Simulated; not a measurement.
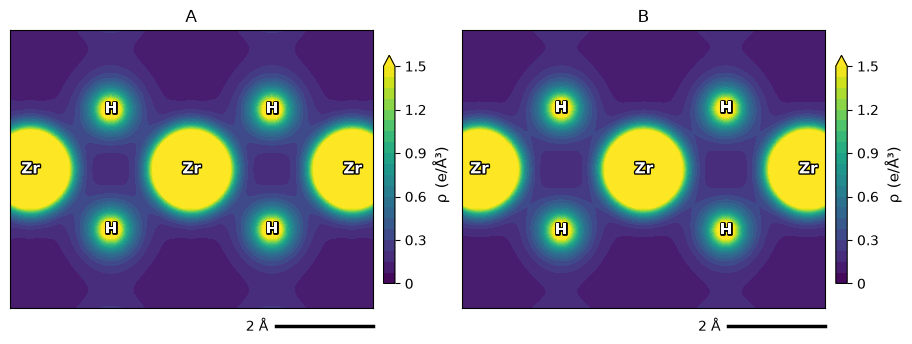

ZrH₂. The valence pseudo-density of two cells that differ in size and shape, on the (110) plane of each (indices in the axes of the calculation cell), at one length scale and on one colour scale: B has 9.7 Å³ an atom and A 9.2.

These are results of DFT r2SCAN, scalar-relativistic, plane waves, PAW, not measurements.

The larger cell:

```yaml
crystal:
  lattice:
    - [-1.78838, 1.78838, 2.27593]
    - [1.78838, -1.78838, 2.27593]
    - [1.78838, 1.78838, -2.27593]
  atoms:
    - { symbol: Zr, position: [0.00000, 0.00000, 0.00000] }
    - { symbol: H, position: [0.75000, 0.25000, 0.50000] }
    - { symbol: H, position: [0.25000, 0.75000, 0.50000] }
```

The smaller cell: a = 3.333 Å, b = 3.333 Å, c = 3.333 Å, α = 116.20°, β = 116.20°, γ = 96.71°.

What changes from the larger cell to the smaller?

From the larger cell to the smaller, the shortest Zr–H contact goes from 2.12 to 2.08 Å, and the density at its midpoint from 0.44 to 0.49 e/Å³; the pressure goes from −7 to 0.0 GPa.

Wall time of the runs with 3 atoms in the input: r2SCAN single point, 63 s; r2SCAN fixed-volume relaxation, 71 s. They ran on one thread of Arm Neoverse V1. Each time covers all that its run computed. The hosts were shared, so the times are rough. The program was a development build.
